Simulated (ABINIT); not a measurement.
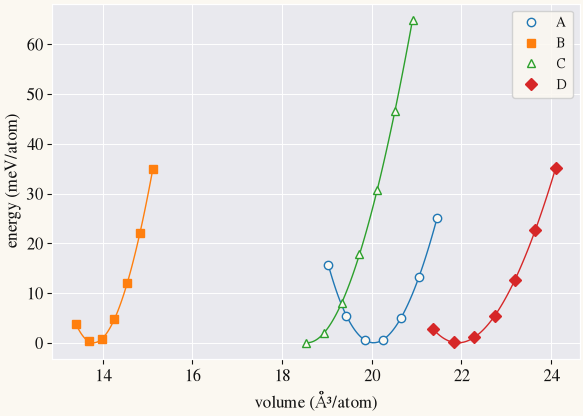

The figure shows the energy against volume, with one curve for each compound, for AlP, BeS, MgS and ZnS (all in space group F-43m (No. 216)). The labels are replaced by letters.

Calculation (ABINIT 10.8.3): plane-wave DFT, no spin polarisation; energies at scaled volumes of the given cell, shape and fractions fixed, counted from the fit's minimum, third-order Birch-Murnaghan fit. Level: LDA.

occupations Fermi–Dirac; smearing width 0.05 eV; potentials JTH PAW LDA v2.0.

### Which letter stands for which compound?

A: AlP; B: BeS; C: ZnS; D: MgS.

Limits of the calculation: the fit and the printed pressures may not fully agree, or the minimum may lie near the end of the range (ZnS); pressures at fixed basis lie under the slope of the energies.

Cost: 4 timed runs behind this (LDA equation of state; inputs of 2 atoms) needed 33 s to 5 min of wall time each, on one thread of Arm Neoverse V1 or Arm Neoverse V2. Launch command: `abinit run.abi > log 2>&1`. The hosts were shared with other jobs.
